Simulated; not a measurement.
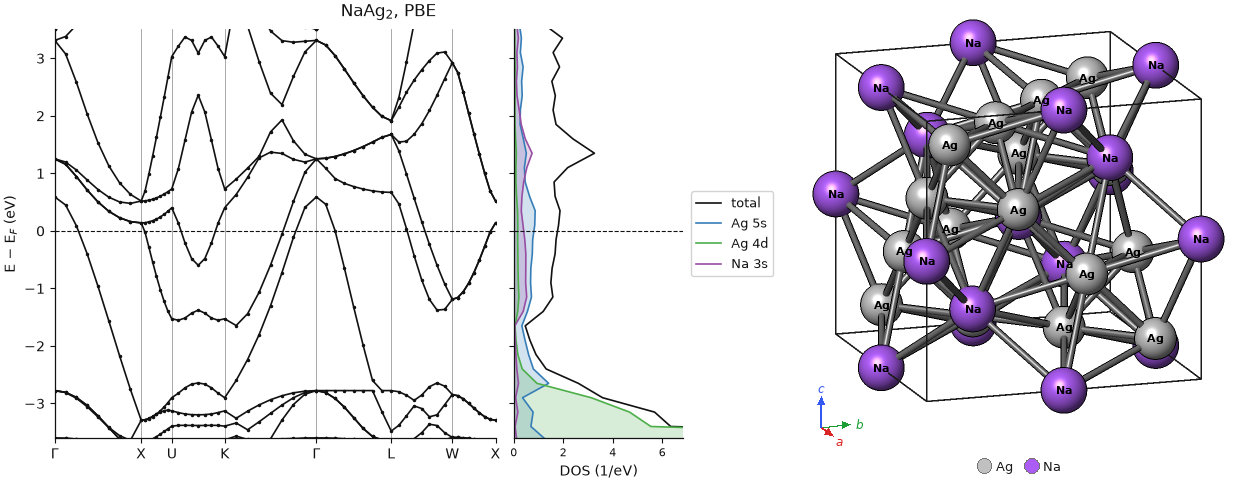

Band structure and density of states, beside the structure. Energies are counted from the Fermi level. The path runs straight from each named point to the next. The partial curves are projected on Löwdin-orthogonalised atomic shells; they sum to less than the total at higher energies, where shells without a projector contribute.

The material is NaAg₂, space group Fd-3m, 6 atoms in the cell, a database entry, rescaled.

Method: DFT with PBE, PAW plane waves, no spin polarisation, 7×7×7 k mesh, 420 eV cutoff, Fermi-Dirac smearing of 0.1 eV.

Q: Metal, semiconductor or insulator?

A: A metal: 3 bands cross the Fermi level along this path.

Q: What carries the states at the Fermi level?

A: By projected weight, the states within 0.3 eV of the Fermi level are Ag 5s (60 %) and Na 3s (30 %); the projections cover about 80 % of the total there.

The run behind this (6 atoms in its input) needed 60 s of wall time on one thread (processor not recorded). The program was a development build.
